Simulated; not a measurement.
**Single-point calculation of Nb₄As₇ (part 2 of 2)**

Continued. System: Nb₄As₇ (slab, 22 atoms in the cell). Method: DFT PBE, scalar-relativistic, plane waves, PAW, no spin polarisation; cutoff 420 eV, 10×4×1 k-mesh, Gaussian smearing of 0.1 eV. The structure derives from an entry of the Crystallography Open Database. It belongs to a series of runs on one base structure; here: (1 0 -1) slab cut from the bulk.

Geometry of the input (Å; fractional positions):
```
3.4107  0.0000  0.0000
0.0000  8.8334  0.0000
0.0000  0.0000  27.6360
As 0.5183  0.2322  0.2714
Nb 0.0183  0.0064  0.2910
Nb 0.0183  0.6673  0.3116
As 0.5183  0.4415  0.3312
As 0.5183  0.8659  0.3547
As 0.0183  0.1446  0.3804
As 0.0183  0.5691  0.4038
Nb 0.5183  0.3432  0.4234
Nb 0.5183  0.0042  0.4441
As 0.0183  0.7783  0.4637
As 0.0183  0.2028  0.4872
As 0.5183  0.4815  0.5128
As 0.5183  0.9059  0.5363
Nb 0.0183  0.6801  0.5559
Nb 0.0183  0.3410  0.5766
As 0.5183  0.1152  0.5962
As 0.5183  0.5396  0.6196
As 0.0183  0.8183  0.6453
As 0.0183  0.2428  0.6688
Nb 0.5183  0.0169  0.6884
Nb 0.5183  0.6779  0.7090
As 0.0183  0.4520  0.7286
```

## Log, continued
```
  k-point 0: bands = ["-50.3166", "-50.3166", "-50.2767", "-50.2767", "-50.1921", "-50.1919", "-50.1132", "-50.1129", "-30.8373", "-30.8357", "-30.8104", "-30.8087", "-30.7606", "-30.7599", "-30.7514", "-30.7513", "-30.7476", "-30.7290", "-30.7270", "-30.7249", "-30.7190", "-30.7154", "-30.7154", "-30.7121", "-30.7034", "-30.7001", "-30.6794", "-30.6791", "-30.6737", "-30.6648", "-30.6416", "-30.6378", "-30.6261", "-30.6228", "-30.6228", "-30.6170", "-30.6123", "-30.6123", "-30.5566", "-30.5566",
      "-30.5493", "-30.5493", "-30.5369", "-30.5369", "-30.5345", "-30.5345", "-30.5172", "-30.5171", "-30.5094", "-30.5094", "-30.5049", "-30.5048", "-30.4996", "-30.4996", "-30.4951", "-30.4950", "-30.4931", "-30.4843", "-30.4796", "-30.4791", "-30.4756", "-30.4756", "-30.4617", "-30.4614", "-30.4570", "-30.4555", "-30.4453", "-30.4432", "-30.2698", "-30.2698", "-30.2613", "-30.2613", "-30.2344", "-30.2344", "-30.2051", "-30.2051", "-30.1954", "-30.1954", "-26.5204", "-26.5204",
      "-26.4682", "-26.4682", "-26.4062", "-26.4054", "-26.3909", "-26.3845", "-26.3327", "-26.3173", "-26.2679", "-26.2679", "-26.2382", "-26.2382", "-26.2373", "-26.2328", "-26.2117", "-26.2099", "-26.1531", "-26.1531", "-26.1286", "-26.1267", "-26.0965", "-26.0894", "-8.6319", "-8.1622", "-7.5097", "-7.0322", "-7.0169", "-6.7864", "-6.7275", "-6.1247", "-5.9533", "-5.4358", "-5.3893", "-5.0557", "-4.4460", "-3.9114", "-0.5629", "-0.3845", "-0.3153", "0.3208",
      "0.4526", "0.5001", "0.6835", "0.8372", "0.9721", "1.1872", "1.4675", "1.8554", "1.9386", "2.4779", "2.5666", "2.6436", "2.8068", "2.8249", "2.9126", "2.9871", "3.1534", "3.2012", "3.2789", "3.2878", "3.3890", "3.3981", "3.4840", "3.4875", "3.5699", "3.7870", "3.8240", "3.8961", "4.1038", "4.1459", "4.2109", "4.5253", "4.5356", "4.6084", "4.6621", "5.0565", "5.1094", "5.1170", "5.1825", "5.3617",
      "5.5149", "5.5489", "5.5916", "5.6939", "5.8925", "5.8951", "5.8965", "6.0031", "6.0449", "6.2862", "6.5262", "6.5468", "6.9268", "6.9631", "7.0871", "7.1067", "7.2839", "7.5419", "7.7658", "7.8235", "7.8287", "8.2830", "8.4724", "8.5510", "8.5755", "8.6603", "8.8032", "8.8583", "8.8854"]
  k-point 1: bands = ["-50.3166", "-50.3166", "-50.2767", "-50.2767", "-50.1921", "-50.1919", "-50.1132", "-50.1129", "-30.8373", "-30.8357", "-30.8104", "-30.8087", "-30.7606", "-30.7599", "-30.7514", "-30.7513", "-30.7476", "-30.7290", "-30.7270", "-30.7249", "-30.7190", "-30.7154", "-30.7154", "-30.7121", "-30.7034", "-30.7001", "-30.6794", "-30.6791", "-30.6736", "-30.6648", "-30.6416", "-30.6378", "-30.6261", "-30.6228", "-30.6228", "-30.6170", "-30.6123", "-30.6123", "-30.5566", "-30.5566",
      "-30.5493", "-30.5493", "-30.5369", "-30.5369", "-30.5345", "-30.5345", "-30.5172", "-30.5171", "-30.5094", "-30.5094", "-30.5049", "-30.5048", "-30.4996", "-30.4996", "-30.4951", "-30.4950", "-30.4931", "-30.4843", "-30.4796", "-30.4791", "-30.4756", "-30.4756", "-30.4617", "-30.4614", "-30.4570", "-30.4555", "-30.4453", "-30.4432", "-30.2699", "-30.2698", "-30.2613", "-30.2613", "-30.2344", "-30.2344", "-30.2051", "-30.2051", "-30.1954", "-30.1954", "-26.5204", "-26.5204",
      "-26.4681", "-26.4681", "-26.4059", "-26.4055", "-26.3902", "-26.3852", "-26.3315", "-26.3183", "-26.2679", "-26.2679", "-26.2382", "-26.2382", "-26.2381", "-26.2321", "-26.2117", "-26.2099", "-26.1532", "-26.1532", "-26.1288", "-26.1266", "-26.0964", "-26.0898", "-8.5361", "-8.1173", "-7.6786", "-7.2728", "-7.1398", "-6.7518", "-6.4130", "-6.2359", "-5.7383", "-5.4685", "-5.2575", "-5.0966", "-4.4748", "-3.9024", "-0.8245", "-0.4119", "-0.3464", "0.0097",
      "0.1541", "0.3940", "0.5292", "0.9533", "1.2994", "1.8228", "1.9223", "1.9471", "2.0847", "2.2122", "2.3411", "2.7112", "2.8155", "2.8456", "2.9523", "3.0648", "3.1170", "3.2200", "3.2692", "3.3118", "3.3520", "3.4603", "3.5057", "3.5632", "3.6626", "3.7770", "3.8273", "3.9401", "4.0273", "4.1358", "4.1820", "4.2607", "4.4843", "4.5629", "4.6914", "4.9218", "5.0300", "5.1800", "5.2318", "5.3317",
      "5.4317", "5.4694", "5.4884", "5.7615", "5.8243", "5.9142", "5.9679", "6.1410", "6.3020", "6.3083", "6.4995", "6.7139", "6.7457", "6.8520", "7.2175", "7.2285", "7.2640", "7.3170", "7.4782", "7.6674", "8.0066", "8.0869", "8.3608", "8.4670", "8.5889", "8.6546", "8.7080", "8.8039", "8.8683"]
  k-point 2: bands = ["-50.3166", "-50.3166", "-50.2767", "-50.2767", "-50.1921", "-50.1919", "-50.1132", "-50.1129", "-30.8373", "-30.8357", "-30.8104", "-30.8087", "-30.7606", "-30.7599", "-30.7514", "-30.7513", "-30.7476", "-30.7290", "-30.7270", "-30.7248", "-30.7190", "-30.7154", "-30.7154", "-30.7121", "-30.7033", "-30.7001", "-30.6794", "-30.6791", "-30.6736", "-30.6648", "-30.6416", "-30.6378", "-30.6261", "-30.6228", "-30.6228", "-30.6170", "-30.6123", "-30.6123", "-30.5566", "-30.5565",
      "-30.5493", "-30.5493", "-30.5369", "-30.5369", "-30.5345", "-30.5345", "-30.5172", "-30.5171", "-30.5094", "-30.5094", "-30.5049", "-30.5048", "-30.4996", "-30.4996", "-30.4951", "-30.4950", "-30.4930", "-30.4843", "-30.4796", "-30.4790", "-30.4756", "-30.4756", "-30.4617", "-30.4614", "-30.4570", "-30.4555", "-30.4453", "-30.4432", "-30.2699", "-30.2698", "-30.2613", "-30.2613", "-30.2344", "-30.2344", "-30.2051", "-30.2051", "-30.1954", "-30.1954", "-26.5204", "-26.5204",
      "-26.4681", "-26.4681", "-26.4057", "-26.4056", "-26.3890", "-26.3864", "-26.3301", "-26.3195", "-26.2678", "-26.2678", "-26.2388", "-26.2383", "-26.2383", "-26.2315", "-26.2116", "-26.2099", "-26.1533", "-26.1533", "-26.1289", "-26.1265", "-26.0962", "-26.0902", "-8.3408", "-8.1910", "-7.7950", "-7.4780", "-7.1104", "-6.8449", "-6.2634", "-6.1841", "-5.6064", "-5.4612", "-5.2323", "-5.0670", "-4.5043", "-3.8999", "-0.9115", "-0.8653", "-0.2079", "-0.1875",
      "0.0826", "0.3034", "0.9086", "1.0438", "1.2195", "1.6761", "1.8013", "1.9008", "2.3010", "2.5401", "2.8135", "2.8861", "2.9044", "2.9996", "3.0800", "3.1056", "3.1625", "3.1702", "3.1975", "3.3477", "3.3552", "3.3692", "3.5055", "3.5213", "3.5988", "3.6546", "3.7877", "3.9023", "4.0397", "4.0955", "4.1013", "4.2675", "4.3561", "4.4857", "4.5054", "4.7339", "5.0823", "5.2059", "5.2264", "5.3119",
      "5.4953", "5.4954", "5.6128", "5.6233", "5.8787", "5.9024", "6.0302", "6.0764", "6.2460", "6.4513", "6.7140", "6.7232", "6.7493", "6.8235", "6.8301", "6.8909", "7.4119", "7.5586", "7.6628", "7.6907", "8.0902", "8.1334", "8.2427", "8.2650", "8.3074", "8.3114", "8.5741", "8.5939", "8.7936"]
  k-point 17: bands = ["-50.3044", "-50.3044", "-50.2645", "-50.2645", "-50.1790", "-50.1790", "-50.1002", "-50.1002", "-30.8329", "-30.8329", "-30.8106", "-30.8106", "-30.7615", "-30.7615", "-30.7458", "-30.7457", "-30.7348", "-30.7348", "-30.7313", "-30.7313", "-30.7205", "-30.7205", "-30.7144", "-30.7144", "-30.6956", "-30.6956", "-30.6799", "-30.6799", "-30.6688", "-30.6688", "-30.6429", "-30.6429", "-30.6258", "-30.6258", "-30.6181", "-30.6181", "-30.6081", "-30.6081", "-30.5584", "-30.5584",
      "-30.5452", "-30.5452", "-30.5394", "-30.5394", "-30.5264", "-30.5263", "-30.5208", "-30.5208", "-30.5091", "-30.5091", "-30.5056", "-30.5056", "-30.4995", "-30.4994", "-30.4966", "-30.4966", "-30.4909", "-30.4909", "-30.4735", "-30.4735", "-30.4731", "-30.4731", "-30.4654", "-30.4654", "-30.4543", "-30.4543", "-30.4435", "-30.4435", "-30.2655", "-30.2655", "-30.2638", "-30.2638", "-30.2345", "-30.2345", "-30.2081", "-30.2081", "-30.1910", "-30.1910", "-26.4957", "-26.4956",
      "-26.4594", "-26.4594", "-26.4471", "-26.4471", "-26.4174", "-26.4174", "-26.4161", "-26.4161", "-26.3728", "-26.3728", "-26.3466", "-26.3466", "-26.3236", "-26.3236", "-26.2969", "-26.2969", "-26.2097", "-26.2097", "-26.1276", "-26.1276", "-26.0652", "-26.0652", "-6.6701", "-6.6701", "-6.3496", "-6.3496", "-6.0326", "-6.0326", "-5.4584", "-5.4584", "-5.0908", "-5.0907", "-4.7803", "-4.7803", "-4.1680", "-4.1680", "-0.7560", "-0.7560", "-0.3923", "-0.3923",
      "-0.2911", "-0.2911", "0.2933", "0.2933", "0.3765", "0.3765", "0.7229", "0.7229", "1.5638", "1.5638", "1.7394", "1.7394", "1.8578", "1.8578", "1.9295", "1.9295", "2.1959", "2.1959", "2.2709", "2.2709", "2.5641", "2.5641", "2.6721", "2.6721", "2.7877", "2.7877", "3.0559", "3.0559", "3.4890", "3.4890", "3.7440", "3.7440", "3.7760", "3.7760", "4.7668", "4.7668", "5.1690", "5.1690", "5.6202", "5.6202",
      "5.7778", "5.7778", "5.9806", "5.9806", "6.1490", "6.1490", "6.5114", "6.5114", "6.8248", "6.8248", "7.0097", "7.0097", "7.2670", "7.2671", "7.3874", "7.3874", "7.5134", "7.5134", "7.8500", "7.8500", "7.8805", "7.8805", "8.0481", "8.0481", "8.3886", "8.3886", "8.6131", "8.6131", "8.8209"]
```

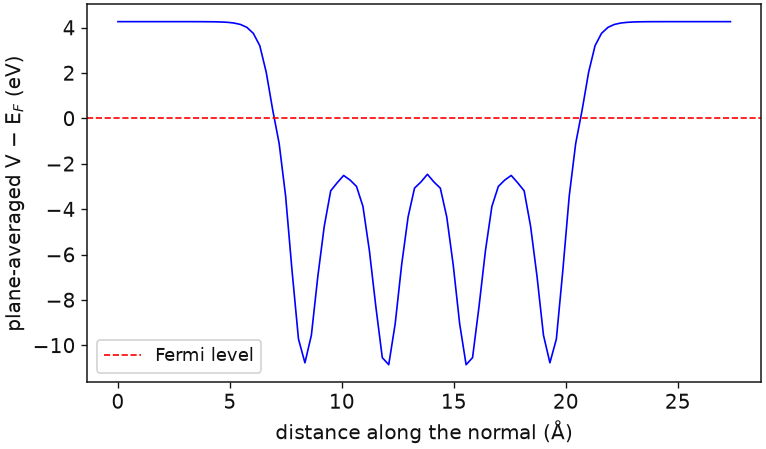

**Figure 1.** Plane average of the electrostatic potential energy of an electron across the cell, from the Fermi level. The vacuum level lies 4.27 eV above the Fermi level.

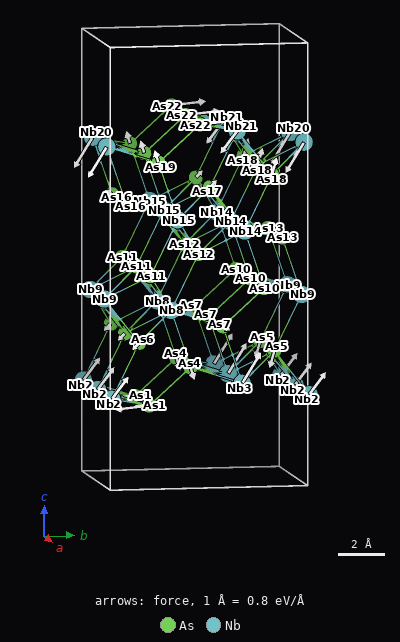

**Figure 2.** Forces on the atoms as white arrows (ball-and-stick view of the 2 × 1 repeat of the cell, with the vacuum cut short, seen slightly off an axis; atoms are numbered from 1 in the order of the input); the smallest are left out. The largest act on Nb3, Nb20 (1.34 eV/Å); As1, As22 (1.31 eV/Å); Nb2, Nb21 (1.06 eV/Å); As5, As18 (0.70 eV/Å), among others. The geometry is not a stationary point of this energy.

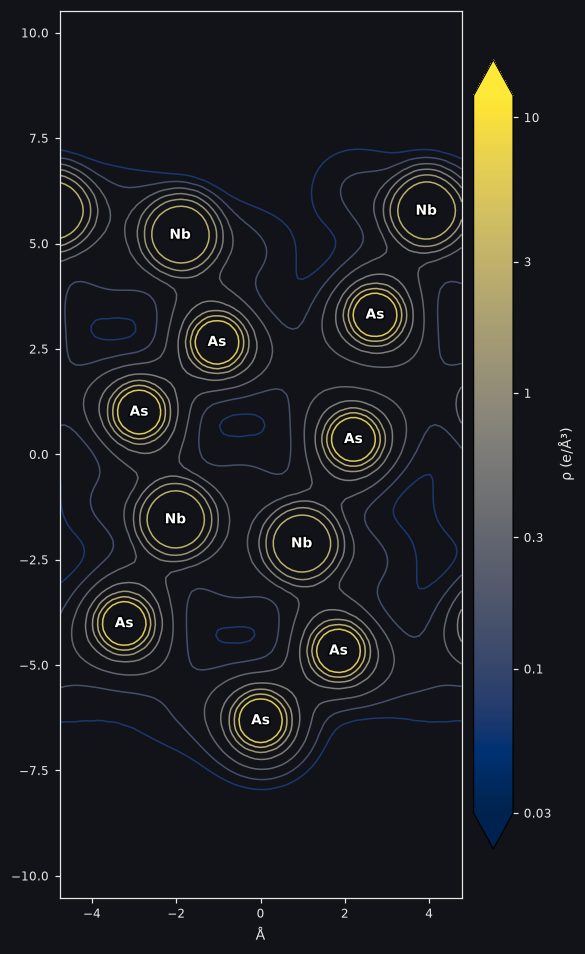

**Figure 3.** Valence electron density on the (100) plane of the calculation cell, a cut from vacuum to vacuum. As–As (2.48 Å): ρ at the midpoint is about 0.5 e/Å³. Nb–As (2.69 Å): ρ is about 0.4 e/Å³ halfway. Nb–As (2.69 Å): the density is about 0.4 e/Å³ at the midpoint. The density dies away to nearly zero in the vacuum. The fields are those of the smooth PAW valence density.

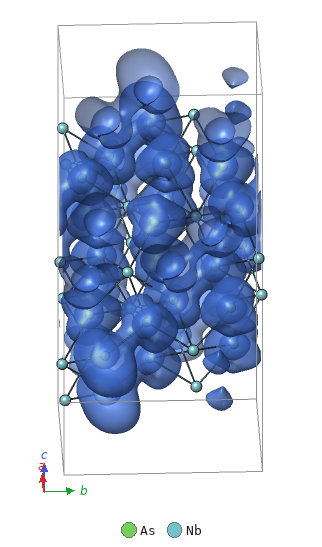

**Figure 4.** Isosurface of the ELF at 0.55 (blue), seen at an oblique angle. Core shells and regions of very low density are left out. Sticks mark near contacts. Values along the shortest contacts: As–As (2.48 Å): the ELF peaks at about 0.70 between the atoms. Nb–As (2.68 Å): the ELF is about 0.45 at the midpoint (a polar contact without a shared pair, in a metal).

Timing: the PBE single point behind this (22 atoms in its input) needed 3.7 min on 2 threads of Intel Xeon Platinum 8488C (Sapphire Rapids), with a peak memory of 3 GiB. Launch command: `dft run input.yaml --threads 2 --pin off --max-ram 5120MiB --backend cpu --events-out ev --progress --plain --runs-dir out`. The host was shared with other jobs. The program was a development build.
